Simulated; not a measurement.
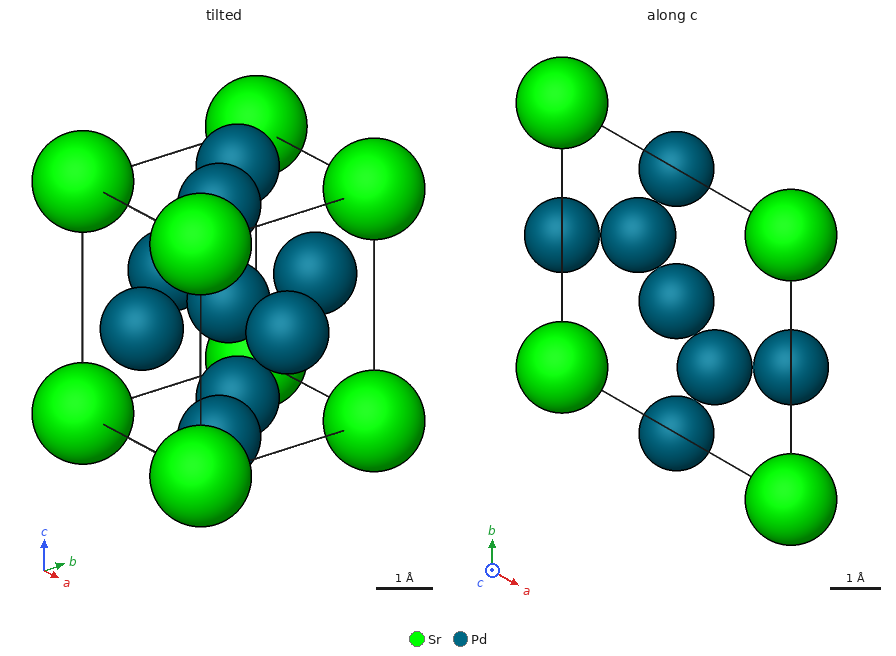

The figure gives a spheres-only picture of the atoms, viewed slightly off an axis and along the c axis. The parallelepiped is the conventional unit cell. Cell: a = 5.318 Å, b = 5.318 Å, c = 4.331 Å, α = 90.00°, β = 90.00°, γ = 120.00°.

- Its composition is SrPd$_{5}$.
- The space group is P6/mmm (No. 191); the lattice is primitive hexagonal.
- The prototype is CaCu₅ type.
- The cell has 6 atoms, namely 1 Sr, 5 Pd.
- Sr is coordinated by 18 Pd at about 3.1 to 3.4 Å.

Starting structure: a structure as deposited in the Crystallography Open Database. It was relaxed with DFT PBEsol, scalar-relativistic, plane waves, PAW under a constraint or pressure on the cell, so some stress remains.

Time and hardware: the run behind this (6 atoms in its input) took 2 min on one thread of Intel Xeon Platinum 8259CL (Skylake/Cascade Lake), with a peak memory of 0.73 GiB. The host was shared, and the program was a development build.
